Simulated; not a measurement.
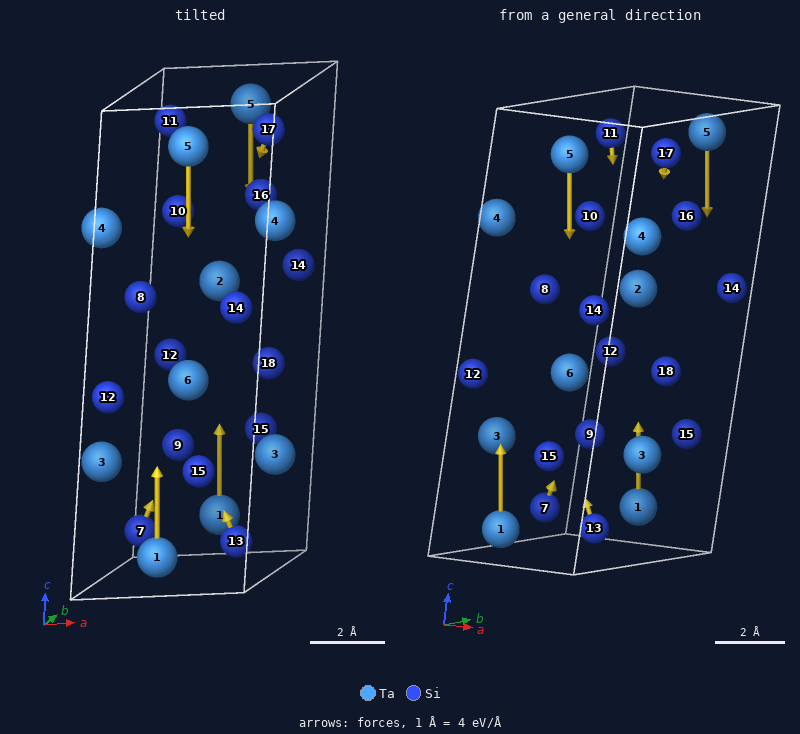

Spheres-only drawing of the structure, looking slightly off an axis and from a general direction. The simulation cell is drawn as a box. The arrows are the computed forces on the atoms.

System: TaSi₂. Level of theory and settings: DFT PBEsol, scalar-relativistic, plane waves, PAW, plane waves to 420 eV, the zone sampled with 9×9×3 points, Gaussian smearing of 0.15 eV, no spin polarisation.

> Could this be the end point of a relaxation?

No. The atoms still feel forces of up to about 8.2 eV/Å, far above a usual threshold of 0.01 to 0.03 eV/Å.

> Find the atom with the largest force.

Ta1 and Ta5, about 8.2 eV/Å.

The initial geometry was a structure as deposited in the Crystallography Open Database. The cell was then strained or its atoms displaced on purpose. It went into a calculation with the program.

The PBEsol single point behind this (18 atoms in its input) took 72 s of wall time on 2 threads of Arm Neoverse V1, with a peak memory of 1.2 GiB. The host was shared with other jobs. The program was a development build.
